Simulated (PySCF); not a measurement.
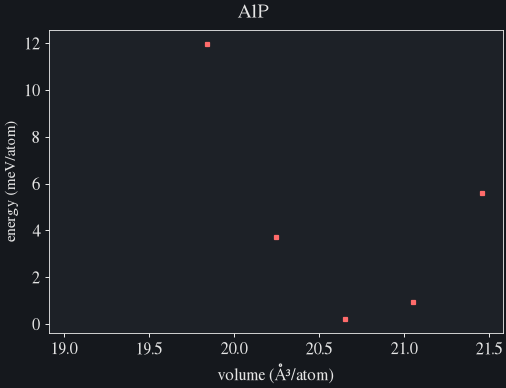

The figure shows the energy against volume for AlP, space group F-43m (No. 216).

The given structure:
```
P Al
1.0
     0.00000    2.72550    2.72550
     2.72550    0.00000    2.72550
     2.72550    2.72550    0.00000
P Al
1 1
Direct
  0.75000 0.75000 0.75000
  0.00000 0.00000 0.00000
```

Method: periodic DFT in Gaussian orbitals, no spin polarisation; energies at scaled volumes of the given cell, shape and fractions fixed, counted from the fit's minimum, third-order Birch-Murnaghan fit (PySCF 2.14.0). Level: PBEsol.

k mesh 7×7×7; occupations Fermi–Dirac; smearing width 0.05 eV; potentials DZVP MOLOPT SR/GTH PBE; density cutoff 50 Ha; program settings basis Al DZVP-MOLOPT-SR-GTH-q3, basis P DZVP-MOLOPT-SR-GTH-q5.

The points at volume 19.03 Å³/atom and 19.44 Å³/atom are left out of the plot. What values does the calculation give there?

```json
{"volume (Å³/atom)": "19.03", "energy (meV/atom)": "44.68"}
{"volume (Å³/atom)": "19.44", "energy (meV/atom)": "25.46"}
```

Run time: the PySCF run behind this (2 atoms in its input) took 8.2 min of wall time on 4 threads of Intel Xeon at 2.5 GHz (Skylake/Cascade Lake). The host was shared, so the time is rough.
